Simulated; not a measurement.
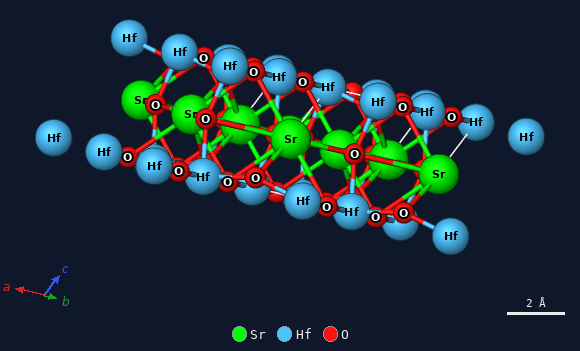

Starting structure of a crystal of SrHfO3 (set up in I4/mcm). The picture is a ball-and-stick view of the cell of the calculation, repeated 2 × 2 × 1 with one cell outlined, seen from a free direction.

Theory: DFT PBEsol, scalar-relativistic, plane waves, PAW.

The input:
```yaml
crystal:
  lattice:
    - [-2.86398873, 2.86398873, 4.13293602]
    - [2.86398873, -2.86398873, 4.13293602]
    - [2.86398873, 2.86398873, -4.13293602]
  atoms:
    - { symbol: Sr, position: [0.25, 0.75, 0.5] }
    - { symbol: Sr, position: [0.75, 0.25, 0.5] }
    - { symbol: Hf, position: [0.5, 0.5, 0.0] }
    - { symbol: Hf, position: [0.0, 0.0, 0.0] }
    - { symbol: O, position: [0.69841257, 0.19841257, 0.89682514] }
    - { symbol: O, position: [0.19841257, 0.30158743, 0.5] }
    - { symbol: O, position: [0.80158743, 0.69841257, 0.5] }
    - { symbol: O, position: [0.30158743, 0.80158743, 0.10317486] }
    - { symbol: O, position: [0.75, 0.75, 0.0] }
    - { symbol: O, position: [0.25, 0.25, 0.0] }
basis:
  ecutwfc: 420
kpoints:
  mp_grid: { grid: [6, 6, 6] }
hamiltonian:
  xc: pbesol
scf:
  occupations: { method: gaussian, width: 0.02 }
output:
  forces: true
  stress: true
  eigenvalues: true
relax:
  adjacent_minimum: "off"
  f_tol: 0.005
  max_steps: 80
  cell: { stress_tol: 0.05 }
```

Run as
```bash
dft run input.yaml --threads 8 --pin off --max-ram 16384MiB --backend cpu --events-out ev --progress --plain --runs-dir out
```

Q: Predict the outcome.

A: The energy falls by 1.3 meV per atom in 4 accepted moves (5 points after the start). The largest force component goes from 0.099 to under 0.0001 eV/Å. Pressure: 0.01 GPa at the start and −0.02 GPa at the end. At 1 point the geometry stayed and the basis and grid were re-selected for the new cell (energy shift of 0.2 meV per atom at most each time). The largest moves relative to the cell, 0.047 Å, are those of O5, O6, O7 and O8. O6 goes along [−1 1 0]. Sr and Hf stay in place. Cell: a = b = c 5.787 → 5.782 Å (−0.1 %), γ 88.8° → 88.7°. Volume −0.4 %. Near-neighbour distances that change, for instance: Sr1–O5 3.200 → 3.232 Å, Sr1–O5 (another image) 2.618 → 2.588 Å, Sr1–O10 2.864 → 2.857 Å, Sr1–Hf3 3.532 → 3.527 Å. Among the angles between lasting bonds that change: Hf3–O6–Hf4 156.7° → 154.1°. The space group stays I4/mcm (No. 140).

Step by step:

```tsv
step	E − E(0), meV/atom	largest force component, eV/Å	pressure, GPa	volume, Å³/atom	note
0	0.00	0.0989	0.01	13.560	
1	-1.40	0.0347	0.21	13.507	
2	-1.41	0.0123	-0.36	13.529	
3	-1.55	0.0007	0.06	13.501	
4	-1.54	0.0000	0.00	13.506	
5	-1.33	0.0001	-0.02	13.506	same geometry, new basis
```

Cost: the PBEsol cell relaxation behind this (10 atoms in its input) took 17 s of wall time on 8 threads of Arm Neoverse V1, with a peak memory of 0.82 GiB. The host was shared with other jobs. The program was a development build.
